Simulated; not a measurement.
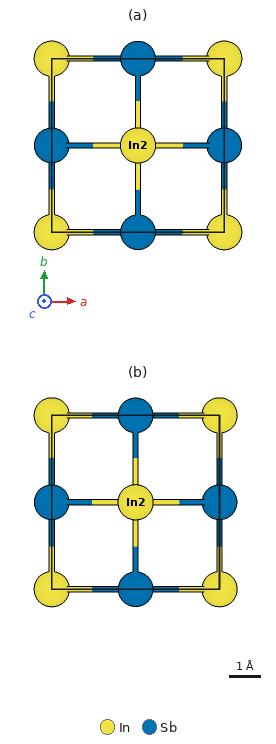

The structure of crystalline InSb (set up in Pmmn) before (top) and after (bottom) a relaxation, at one scale.

A ball-and-stick model of the cell of the calculation, seen along the c axis.

Case: volume × 0.88, shape and atoms relaxed.

All numbers below come from DFT PBE, scalar-relativistic, plane waves, PAW. Settings: plane-wave cutoff 420 eV; k-point mesh 8 × 8 × 14; occupations gaussian; smearing width 0.1 eV; no spin polarisation; cell relaxed at fixed volume; force threshold 0.01 eV/Å; at most 30 steps.

**What changed between the two?**

The run was cut off at its time limit before it had confirmed the relaxation, so the last structure need not be the relaxed one. Over 5 geometry steps the energy falls by 1.6 meV per atom. Largest force component: 0.049 eV/Å at the start, 0.03 eV/Å at the end. Pressure: 7.40 GPa at the start and 7.04 GPa at the end. The largest moves relative to the cell, 0.12 Å, are those of In atoms. By element the largest moves are In 0.12 Å, Sb 0.09 Å. The drawn cell changes at constant volume: a 5.623 → 5.468 Å (−2.7 %), b 5.657 → 5.666 Å (+0.2 %), c 3.149 → 3.233 Å (+2.7 %). Among the contacts that change: In–Sb 3.544 → 3.386 Å, Sb–Sb 3.149 → 3.233 Å, In–Sb 3.610 → 3.669 Å, In–Sb 2.981 → 3.000 Å. Among the angles between lasting bonds that change: In–Sb–In 141.1° → 131.4°, Sb–In–Sb 141.1° → 131.4°, In–Sb–Sb 109.4° → 114.3°. The space group stays Pmmn (No. 59). Cost: 4.2 min on 1 thread of Intel(R) Xeon(R) Processor @ 2.70GHz, with other jobs on the host, peak memory 0.77 GiB.
